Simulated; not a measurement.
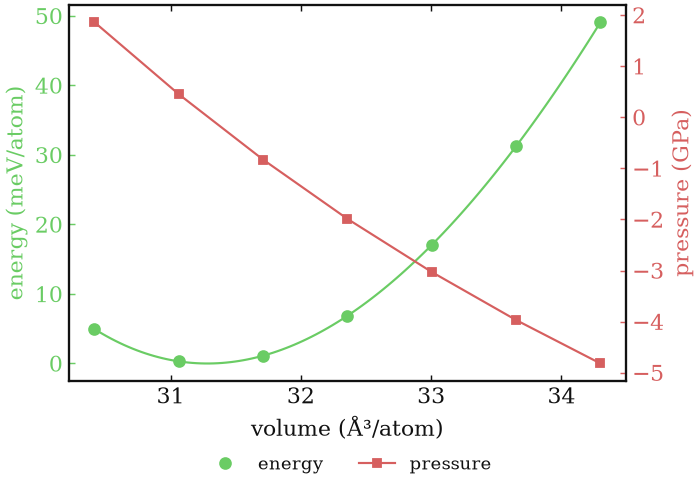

Figure. Energy and pressure against volume for HfTe₂, space group P-3m1 (No. 164).

A third-order Birch–Murnaghan fit gives V0 = 31.28 Å³/atom, B0 = 63.1 GPa and B′ = 4.0. The energy is 4.95 meV/atom at volume 30.42 Å³/atom and 49.06 meV/atom at 34.30 Å³/atom; the lowest computed point is at volume 31.06 Å³/atom (0.31 meV/atom), and no other minimum shows. The pressure falls from 1.86 GPa at volume 30.42 Å³/atom to −4.82 GPa at 34.30 Å³/atom, and changes sign near 31.29 Å³/atom.

Method: all-electron LAPW DFT, no spin polarisation; energies at scaled volumes of the given cell, shape and fractions fixed, counted from the fit's minimum, third-order Birch-Murnaghan fit. Level: PBEsol.

- k mesh: 8×8×4
- occupations: Fermi–Dirac
- smearing width: 0.05 eV
- potentials: all electron LAPW, scalar relativistic
- program settings: basis error eV/atom 0.002

Cell as given: a = 3.992 Å, b = 3.992 Å, c = 7.032 Å, α = 90.00°, β = 90.00°, γ = 120.00°; 3 atoms.

Limits of the calculation: shape and atomic fractions are frozen while scaling, which makes layered, chain and framework solids too stiff.

The PBEsol equation of state behind this (3 atoms in its input) took 2.1 min of wall time on 2 threads of Arm Neoverse V1. The host was shared with other jobs. The program was a development build.
